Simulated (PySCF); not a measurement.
G0W0 calculation of MgS

- system: MgS (Fm-3m, 2 atoms in the cell)
- method: Kohn-Sham DFT of a periodic cell in Gaussian orbitals, r2SCAN, DZVP-MOLOPT-SR/GTH-PADE, G0W0, no spin polarisation (PySCF 2.14.0)

The structure derives from an entry of the Crystallography Open Database.

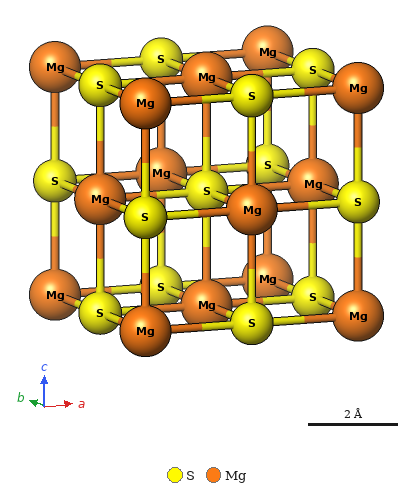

**Figure 1.** The structure as given in the input (ball-and-stick view of the cell 4 times as large as that of the calculation, set on its symmetry axes, seen slightly off an axis). An atom can appear more than once, as a periodic image. Near neighbours in the periodic cell (some may lie outside the picture): S has 6 Mg at 2.60 Å; Mg has 6 S at 2.60 Å.

**Summary**

```json
{"quantity": "outcome", "value": "converged"}
{"quantity": "space group (tolerance 0.01 Å)", "value": "Fm-3m (225)"}
{"quantity": "electrons treated", "value": "16"}
{"quantity": "free energy", "value": "−2006.2208 eV"}
{"quantity": "total energy", "value": "−2006.2208 eV"}
{"quantity": "quasiparticle gap", "value": "4.48 eV"}
{"quantity": "Fermi energy", "value": "6.389 eV"}
{"quantity": "gap on the k-point mesh", "value": "3.12 eV"}
{"quantity": "hardware", "value": "4 threads of Arm Neoverse N1, 24 GiB of memory available, shared host"}
{"quantity": "wall time", "value": "99 s (CPU time 3.5 min)"}
{"quantity": "peak memory", "value": "0.6 GiB"}
```

**Notes**

Notes on the run: GW QP energies may not be sorted from min to max. Points of doubt noted for this run: coarse mesh; small mesh and basis. The mesh needn't hold the band edges, so the true gap of this method can differ. The k-point mesh may be coarse for a cell of this size, so the results may not be converged.

**Input file**
```python
import json
import numpy as np
from pyscf.pbc import gto, scf, dft, df
from pyscf.pbc.tools import pyscf_ase
import spglib
from ase import Atoms
from ase.io import read

conv = read('MgS.cif')
a, x, z = spglib.find_primitive((conv.cell[:], conv.get_scaled_positions(), conv.numbers), symprec=1e-4)
atoms = Atoms(z, cell=a, scaled_positions=x, pbc=True)
cell = pyscf_ase.cell_from_ase(atoms)
cell.basis = {'Mg': 'DZVP-MOLOPT-SR-GTH-q10', 'S': 'DZVP-MOLOPT-SR-GTH-q6'}
cell.pseudo = {'Mg': 'GTH-PADE-q10', 'S': 'GTH-PADE-q6'}
cell.ke_cutoff = 400  # hartree
cell.exp_to_discard = 0.02
cell.precision = 1e-08
cell.max_memory = 5040  # MB
cell.verbose = 4
cell.build()

res = {}
kpts = cell.make_kpts([2, 2, 2])
mf = dft.KRKS(cell, kpts, xc='r2scan')
mf = mf.density_fit()
mf.with_df._cderi = 'cderi.h5'  # three-centre integrals saved by an earlier run on this cell, basis and mesh
mf.conv_tol = 1e-08
mf.max_cycle = 60

mf.kernel()
res.update(converged=bool(mf.converged), e_tot=mf.e_tot, nelec=cell.nelectron, nao=cell.nao, mesh=list(map(int, cell.mesh)), a=cell.lattice_vectors().tolist(), coords=cell.atom_coords().tolist(),
           mo_energy=[np.real(x).tolist() for x in mf.mo_energy], mo_occ=[np.real(x).tolist() for x in mf.mo_occ])
import h5py
print('fit functions by k pair:', sorted({v['0'].shape[0] for v in h5py.File(mf.with_df._cderi)['j3c'].values()}))
res.update(kpts=cell.get_scaled_kpts(kpts).tolist())
res['parts'] = {k: float(np.real(v)) for k, v in mf.scf_summary.items() if np.isscalar(v)}
json.dump(res, open('results.json', 'w'))
if not mf.converged:
    raise SystemExit('SCF not converged')

print('levels (eV)')
for i, kp in enumerate(res['kpts'][:40]):
    print('k %7.4f %7.4f %7.4f  ' % tuple(kp), ' '.join('%.3f' % (x * 27.211386) for x in res['mo_energy'][i][:13]))

# Mulliken populations
dm, s = np.asarray(mf.make_rdm1()), np.asarray(mf.get_ovlp())
sites = cell.aoslice_by_atom()[:, 2:]
tot = np.einsum('kij,kji->i', dm, s).real / len(kpts)
res['mulliken'] = [cell.atom_charge(i) - tot[a0:a1].sum() for i, (a0, a1) in enumerate(sites)]
print('Mulliken charges', np.round(res['mulliken'], 5))

from pyscf.pbc.gw.krgw_ac import KRGWAC
gw = KRGWAC(mf)
gw.fc = True
orbs = list(range(5, 11))
gw.kernel(orbs=orbs)
res['orbs'] = orbs
res['qp'] = np.asarray(gw.mo_energy).real.tolist()
res['done'] = True
json.dump(res, open('results.json', 'w'))
```

**File MgS.cif**
```
data_MgS
_cell_length_a 5.20330000
_cell_length_b 5.20330000
_cell_length_c 5.20330000
_cell_angle_alpha 90.00000000
_cell_angle_beta 90.00000000
_cell_angle_gamma 90.00000000
_space_group_name_H-M_alt 'Fm-3m'
_space_group_name_Hall '-F 4 2 3'
_space_group_IT_number 225
loop_
_space_group_symop_operation_xyz
'x,y,z'
'-x,-y,-z'
'-y,x,z'
'y,-x,-z'
'-x,-y,z'
'x,y,-z'
'y,-x,z'
'-y,x,-z'
'x,-y,-z'
'-x,y,z'
'-y,-x,-z'
'y,x,z'
'-x,y,-z'
'x,-y,z'
'y,x,-z'
'-y,-x,z'
'z,x,y'
'-z,-x,-y'
'z,-y,x'
'-z,y,-x'
'z,-x,-y'
'-z,x,y'
'z,y,-x'
'-z,-y,x'
'-z,x,-y'
'z,-x,y'
'-z,-y,-x'
'z,y,x'
'-z,-x,y'
'z,x,-y'
'-z,y,x'
'z,-y,-x'
'y,z,x'
'-y,-z,-x'
'x,z,-y'
'-x,-z,y'
'-y,z,-x'
'y,-z,x'
'-x,z,y'
'x,-z,-y'
'-y,-z,x'
'y,z,-x'
'-x,-z,-y'
'x,z,y'
'y,-z,-x'
'-y,z,x'
'x,-z,y'
'-x,z,-y'
'x,y+1/2,z+1/2'
'-x,-y+1/2,-z+1/2'
'-y,x+1/2,z+1/2'
'y,-x+1/2,-z+1/2'
'-x,-y+1/2,z+1/2'
'x,y+1/2,-z+1/2'
'y,-x+1/2,z+1/2'
'-y,x+1/2,-z+1/2'
'x,-y+1/2,-z+1/2'
'-x,y+1/2,z+1/2'
'-y,-x+1/2,-z+1/2'
'y,x+1/2,z+1/2'
'-x,y+1/2,-z+1/2'
'x,-y+1/2,z+1/2'
'y,x+1/2,-z+1/2'
'-y,-x+1/2,z+1/2'
'z,x+1/2,y+1/2'
'-z,-x+1/2,-y+1/2'
'z,-y+1/2,x+1/2'
'-z,y+1/2,-x+1/2'
'z,-x+1/2,-y+1/2'
'-z,x+1/2,y+1/2'
'z,y+1/2,-x+1/2'
'-z,-y+1/2,x+1/2'
'-z,x+1/2,-y+1/2'
'z,-x+1/2,y+1/2'
'-z,-y+1/2,-x+1/2'
'z,y+1/2,x+1/2'
'-z,-x+1/2,y+1/2'
'z,x+1/2,-y+1/2'
'-z,y+1/2,x+1/2'
'z,-y+1/2,-x+1/2'
'y,z+1/2,x+1/2'
'-y,-z+1/2,-x+1/2'
'x,z+1/2,-y+1/2'
'-x,-z+1/2,y+1/2'
'-y,z+1/2,-x+1/2'
'y,-z+1/2,x+1/2'
'-x,z+1/2,y+1/2'
'x,-z+1/2,-y+1/2'
'-y,-z+1/2,x+1/2'
'y,z+1/2,-x+1/2'
'-x,-z+1/2,-y+1/2'
'x,z+1/2,y+1/2'
'y,-z+1/2,-x+1/2'
'-y,z+1/2,x+1/2'
'x,-z+1/2,y+1/2'
'-x,z+1/2,-y+1/2'
'x+1/2,y,z+1/2'
'-x+1/2,-y,-z+1/2'
'-y+1/2,x,z+1/2'
'y+1/2,-x,-z+1/2'
'-x+1/2,-y,z+1/2'
'x+1/2,y,-z+1/2'
'y+1/2,-x,z+1/2'
'-y+1/2,x,-z+1/2'
'x+1/2,-y,-z+1/2'
'-x+1/2,y,z+1/2'
'-y+1/2,-x,-z+1/2'
'y+1/2,x,z+1/2'
'-x+1/2,y,-z+1/2'
'x+1/2,-y,z+1/2'
'y+1/2,x,-z+1/2'
'-y+1/2,-x,z+1/2'
'z+1/2,x,y+1/2'
'-z+1/2,-x,-y+1/2'
'z+1/2,-y,x+1/2'
'-z+1/2,y,-x+1/2'
'z+1/2,-x,-y+1/2'
'-z+1/2,x,y+1/2'
'z+1/2,y,-x+1/2'
'-z+1/2,-y,x+1/2'
'-z+1/2,x,-y+1/2'
'z+1/2,-x,y+1/2'
'-z+1/2,-y,-x+1/2'
'z+1/2,y,x+1/2'
'-z+1/2,-x,y+1/2'
'z+1/2,x,-y+1/2'
'-z+1/2,y,x+1/2'
'z+1/2,-y,-x+1/2'
'y+1/2,z,x+1/2'
'-y+1/2,-z,-x+1/2'
'x+1/2,z,-y+1/2'
'-x+1/2,-z,y+1/2'
'-y+1/2,z,-x+1/2'
'y+1/2,-z,x+1/2'
'-x+1/2,z,y+1/2'
'x+1/2,-z,-y+1/2'
'-y+1/2,-z,x+1/2'
'y+1/2,z,-x+1/2'
'-x+1/2,-z,-y+1/2'
'x+1/2,z,y+1/2'
'y+1/2,-z,-x+1/2'
'-y+1/2,z,x+1/2'
'x+1/2,-z,y+1/2'
'-x+1/2,z,-y+1/2'
'x+1/2,y+1/2,z'
'-x+1/2,-y+1/2,-z'
'-y+1/2,x+1/2,z'
'y+1/2,-x+1/2,-z'
'-x+1/2,-y+1/2,z'
'x+1/2,y+1/2,-z'
'y+1/2,-x+1/2,z'
'-y+1/2,x+1/2,-z'
'x+1/2,-y+1/2,-z'
'-x+1/2,y+1/2,z'
'-y+1/2,-x+1/2,-z'
'y+1/2,x+1/2,z'
'-x+1/2,y+1/2,-z'
'x+1/2,-y+1/2,z'
'y+1/2,x+1/2,-z'
'-y+1/2,-x+1/2,z'
'z+1/2,x+1/2,y'
'-z+1/2,-x+1/2,-y'
'z+1/2,-y+1/2,x'
'-z+1/2,y+1/2,-x'
'z+1/2,-x+1/2,-y'
'-z+1/2,x+1/2,y'
'z+1/2,y+1/2,-x'
'-z+1/2,-y+1/2,x'
'-z+1/2,x+1/2,-y'
'z+1/2,-x+1/2,y'
'-z+1/2,-y+1/2,-x'
'z+1/2,y+1/2,x'
'-z+1/2,-x+1/2,y'
'z+1/2,x+1/2,-y'
'-z+1/2,y+1/2,x'
'z+1/2,-y+1/2,-x'
'y+1/2,z+1/2,x'
'-y+1/2,-z+1/2,-x'
'x+1/2,z+1/2,-y'
'-x+1/2,-z+1/2,y'
'-y+1/2,z+1/2,-x'
'y+1/2,-z+1/2,x'
'-x+1/2,z+1/2,y'
'x+1/2,-z+1/2,-y'
'-y+1/2,-z+1/2,x'
'y+1/2,z+1/2,-x'
'-x+1/2,-z+1/2,-y'
'x+1/2,z+1/2,y'
'y+1/2,-z+1/2,-x'
'-y+1/2,z+1/2,x'
'x+1/2,-z+1/2,y'
'-x+1/2,z+1/2,-y'
loop_
_atom_site_label
_atom_site_type_symbol
_atom_site_symmetry_multiplicity
_atom_site_Wyckoff_symbol
_atom_site_fract_x
_atom_site_fract_y
_atom_site_fract_z
_atom_site_occupancy
S1 S 4 b 0.5000000000 0.0000000000 0.0000000000 1
Mg1 Mg 4 a 0.0000000000 0.0000000000 0.0000000000 1
```

Launch command:
```bash
OMP_NUM_THREADS=4 python -u run.py > log
```

**Log**
```
Discarded 0 diffused primitive functions, 0 contracted functions

PySCF version 2.14.0

[INPUT] verbose = 4
[INPUT] num. atoms = 2
[INPUT] num. electrons = 16
[INPUT] charge = 0
[INPUT] spin (= nelec alpha-beta = 2S) = 0
[INPUT] symmetry False subgroup None
[INPUT] Mole.unit = angstrom
[INPUT] Symbol           X                Y                Z      unit          X                Y                Z       unit  Magmom
[INPUT]  1 S      2.601650000000   2.601650000000   2.601650000000 AA    4.916405971975   4.916405971975   4.916405971975 Bohr   0.0
[INPUT]  2 Mg     0.000000000000   0.000000000000   0.000000000000 AA    0.000000000000   0.000000000000   0.000000000000 Bohr   0.0

nuclear repulsion = -38.3567382637341
number of shells = 5
number of NR pGTOs = 64
number of NR cGTOs = 22
basis = {'Mg': 'DZVP-MOLOPT-SR-GTH-q10', 'S': 'DZVP-MOLOPT-SR-GTH-q6'}
ecp = {}
lattice vectors  a1 [0.000000000, 4.916405972, 4.916405972]
                 a2 [4.916405972, 0.000000000, 4.916405972]
                 a3 [4.916405972, 4.916405972, 0.000000000]
dimension = 3
low_dim_ft_type = None
Cell volume = 237.669
exp_to_discard = 0.02
rcut = 29.927093760901222 (nimgs = [6 6 6])
precision = 1e-08
pseudo = {'Mg': 'GTH-PADE-q10', 'S': 'GTH-PADE-q6'}
ke_cutoff = 400
    = [65 65 65] mesh (274625 PWs)

******** <class 'pyscf.pbc.dft.krks.KRKS'> ********
method = KRKS
initial guess = minao
damping factor = 0
level_shift factor = 0
DIIS = <class 'pyscf.scf.diis.CDIIS'>
diis_start_cycle = 1
diis_space = 8
diis_damp = 0
SCF conv_tol = 1e-08
SCF conv_tol_grad = None
SCF max_cycles = 60
direct_scf = True
direct_scf_tol = 1e-13

******** PBC SCF flags ********
N kpts = 8
Exchange divergence treatment (exxdiv) = ewald
    madelung (= occupied orbital energy shift) = 0.23314094179005954
    Total energy shift due to Ewald probe charge = -1/2 * Nelec*madelung = -1.86512753432
DF object = <pyscf.pbc.df.df.GDF object>
XC functionals = r2scan
small_rho_cutoff = 0
radial grids:
    Treutler-Ahlrichs [JCP 102, 346 (1995); DOI:10.1063/1.469408] (M4) radial grids

becke partition: Becke, JCP 88, 2547 (1988); DOI:10.1063/1.454033
pruning grids: <function nwchem_prune>
grids dens level: 3
symmetrized grids: False
atomic radii adjust function: <function treutler_atomic_radii_adjust>
Set gradient conv threshold to 0.0001

******** <class 'pyscf.pbc.df.rsdf_builder._RSNucBuilder'> ********
mesh = [11 11 11] (1331 PWs)
ke_cutoff = 10.208085031351267
omega = 0.4050861899678792
exclude_d_aux = False
exclude_dd_block = True
j2c_eig_always = False
has_long_range = True
tot grids = 37428
cell vol = 237.669366  sum(weights) = 237.813994
nelec by numeric integration = 16.000741838728445
init E= -73.6179800363538
  HOMO = 0.263596906363  LUMO = 0.336162196649  gap/eV = 1.97460
nelec by numeric integration = 16.000589631182955
cycle= 1 E= -73.720155172181  delta_E= -0.102  |g|= 0.364  |ddm|= 7.45
  HOMO = 0.21459556659  LUMO = 0.347684343997  gap/eV = 3.62153
nelec by numeric integration = 16.00048235095725
cycle= 2 E= -73.7239501651071  delta_E= -0.00379  |g|= 0.273  |ddm|=  1.4
  HOMO = 0.234692373954  LUMO = 0.34926620714  gap/eV = 3.11771
nelec by numeric integration = 16.00051667910791
cycle= 3 E= -73.7272556224081  delta_E= -0.00331  |g|= 0.0028  |ddm|= 0.436
  HOMO = 0.23477843915  LUMO = 0.349375355764  gap/eV = 3.11834
nelec by numeric integration = 16.00051654143347
cycle= 4 E= -73.7272558357286  delta_E= -2.13e-07  |g|= 0.000277  |ddm|= 0.0081
  HOMO = 0.234783093792  LUMO = 0.349382899978  gap/eV = 3.11842
nelec by numeric integration = 16.000516550866102
cycle= 5 E= -73.7272558372183  delta_E= -1.49e-09  |g|= 3.71e-05  |ddm|= 0.000469
  HOMO = 0.234779945836  LUMO = 0.349382181617  gap/eV = 3.11849
```

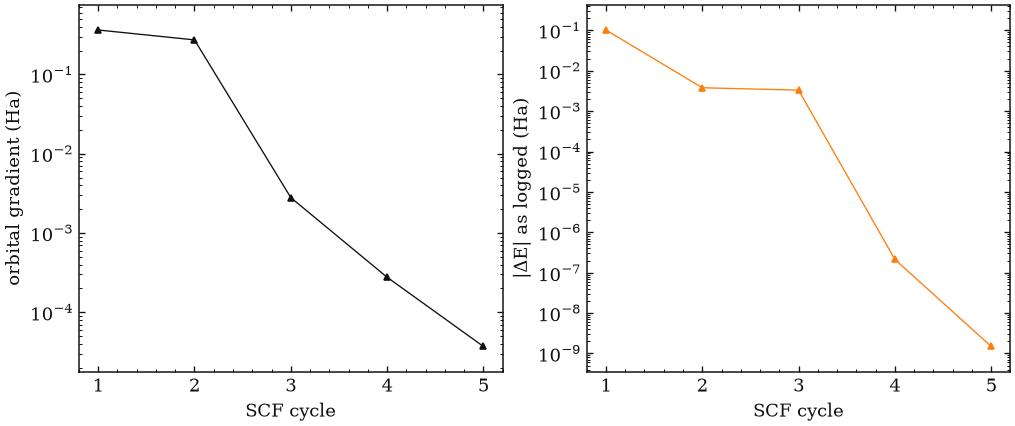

**Figure 2.** Convergence of the self-consistent field: orbital gradient and size of the energy change against the SCF cycle. The residual falls at every step.

```
nelec by numeric integration = 16.00051654438265
Extra cycle  E= -73.7272558372465  delta_E= -2.82e-11  |g|= 1.84e-05  |ddm|= 9.02e-05
converged SCF energy = -73.7272558372465
fit functions by k pair: [215]
levels (eV)
k  0.0000  0.0000  0.0000   -72.603 -37.580 -37.580 -37.580 -6.778 6.389 6.389 6.389 10.658 21.021 21.021 21.021 22.316
k -0.0000 -0.0000  0.5000   -72.602 -37.586 -37.581 -37.581 -5.371 1.380 5.841 5.841 11.844 14.215 14.215 17.655 24.974
k  0.0000  0.5000 -0.0000   -72.602 -37.586 -37.581 -37.581 -5.371 1.380 5.841 5.841 11.844 14.215 14.215 17.655 24.974
k  0.0000  0.5000  0.5000   -72.602 -37.586 -37.582 -37.582 -4.909 1.985 4.603 4.603 9.507 19.932 20.183 21.257 21.257
k  0.5000  0.0000  0.0000   -72.602 -37.586 -37.581 -37.581 -5.371 1.380 5.841 5.841 11.844 14.215 14.215 17.655 24.974
k  0.5000  0.0000  0.5000   -72.602 -37.586 -37.582 -37.582 -4.909 1.985 4.603 4.603 9.507 19.932 20.183 21.257 21.257
k  0.5000  0.5000  0.0000   -72.602 -37.586 -37.582 -37.582 -4.909 1.985 4.603 4.603 9.507 19.932 20.183 21.257 21.257
k  0.5000  0.5000  0.5000   -72.602 -37.586 -37.581 -37.581 -5.371 1.380 5.841 5.841 11.844 14.215 14.215 17.655 24.975
Mulliken charges [-1.13582  1.13582]

******** <class 'pyscf.pbc.gw.krgw_ac.KRGWAC'> ********
method = KRGWAC
GW nocc = 8, nvir = 14, nkpts = 8
orbital list = [5, 6, 7, 8, 9, 10]
off-diagonal self-energy = False
GW density matrix = False
density-fitting for exchange = False
outcore for self-energy= False
finite size corrections = True
grids for finite size corrections = False
broadening parameter = 5.000e-03
number of grids = 100
analytic continuation method = pade
imaginary frequency cutoff = 5.0
Pade points = 18
Pade step ratio = 0.667
use perturbative linearized QP eqn = False
QPE max iter = 100
QPE tolerance = 1.0e-06

WARN: GW QP energies may not be sorted from min to max
```
